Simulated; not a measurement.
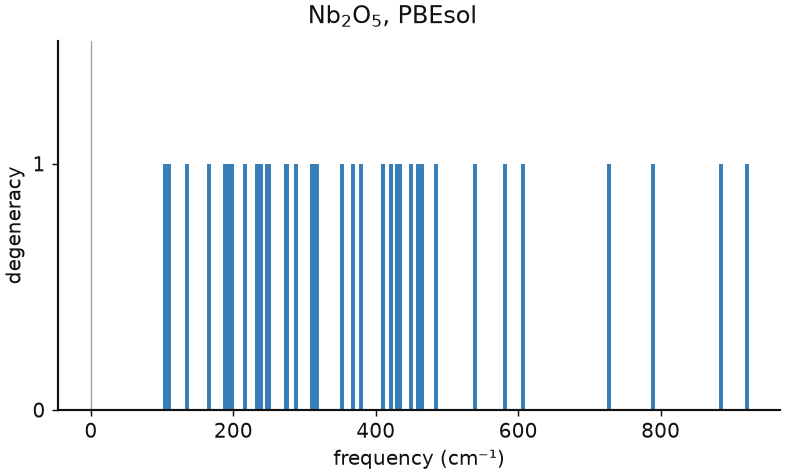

Calculation: harmonic phonon frequencies at the zone centre with atoms at rest in the given cell, without the long-range term of polar modes, the three translations left out, imaginary frequencies are negative; plane waves with PAW datasets, Γ-centred k mesh. Level: PBEsol, no spin polarisation.

| setting | value |
| --- | --- |
| wave cutoff | 420 eV |
| k mesh | 6×6×4 |
| occupations | fixed |
| pressure | 0 GPa |
| phonon method | linear response |

Structure:
```
CELL_PARAMETERS angstrom
6.39338 -2.44330 0.04342
6.39338 2.44330 0.04342
-1.41353 0.00000 5.36874
ATOMIC_POSITIONS crystal
Nb 0.38205 0.89922 0.75457
Nb 0.10078 0.61795 0.74543
Nb 0.61795 0.10078 0.24543
Nb 0.89922 0.38205 0.25457
O 0.44129 0.33730 0.52339
O 0.66270 0.55871 0.97661
O 0.55871 0.66270 0.47661
O 0.33730 0.44129 0.02339
O 0.72401 0.86473 0.87200
O 0.13527 0.27599 0.62800
O 0.27599 0.13527 0.12800
O 0.86473 0.72401 0.37200
O 0.10578 0.89422 0.75000
O 0.89422 0.10578 0.25000
```

Caption: Zone-centre optical phonon frequencies (the three acoustic modes are left out) for Nb₂O₅, space group C2/c (No. 15).

No frequency is imaginary, so the structure is stable to these displacements (zone-boundary modes weren't tested here). The highest mode lies at 921.8 cm⁻¹ (without the field of polar modes).

Input file:
```
crystal:
  lattice:
    - [6.3933817, -2.4433005836, 0.0434183261]
    - [6.3933817, 2.4433005836, 0.0434183261]
    - [-1.4135327704, 0.0, 5.3687401494]
  atoms:
    - { symbol: Nb, position: [0.3820546938, 0.8992150427, 0.7545699562] }
    - { symbol: Nb, position: [0.1007849573, 0.6179453062, 0.7454300438] }
    - { symbol: Nb, position: [0.6179453062, 0.1007849573, 0.2454300438] }
    - { symbol: Nb, position: [0.8992150427, 0.3820546938, 0.2545699562] }
    - { symbol: O, position: [0.4412850874, 0.3373032351, 0.5233882334] }
    - { symbol: O, position: [0.6626967649, 0.5587149126, 0.9766117666] }
    - { symbol: O, position: [0.5587149126, 0.6626967649, 0.4766117666] }
    - { symbol: O, position: [0.3373032351, 0.4412850874, 0.0233882334] }
    - { symbol: O, position: [0.7240103666, 0.8647344111, 0.8720040135] }
    - { symbol: O, position: [0.1352655889, 0.2759896334, 0.6279959865] }
    - { symbol: O, position: [0.2759896334, 0.1352655889, 0.1279959865] }
    - { symbol: O, position: [0.8647344111, 0.7240103666, 0.3720040135] }
    - { symbol: O, position: [0.1057844031, 0.8942155969, 0.75] }
    - { symbol: O, position: [0.8942155969, 0.1057844031, 0.25] }
basis:
  ecutwfc: 420
kpoints:
  mp_grid: { grid: [6, 6, 4] }
hamiltonian:
  xc: pbesol
scf:
  occupations: { method: fixed }
output:
  eigenvalues: true
phonons:
  method: dfpt
  dielectric: true
  rigid_motions: translations
```

Launched with:
```bash
dft run input.yaml --threads 4 --pin off --max-ram 12288MiB --backend cpu --events-out ev --progress --plain --runs-dir out
```

Cost: the PBEsol phonon run behind this took 12 min on 4 threads of Arm Neoverse V1, with a peak memory of 3.9 GiB. The host was shared, so the time is rough. The program was a development build.
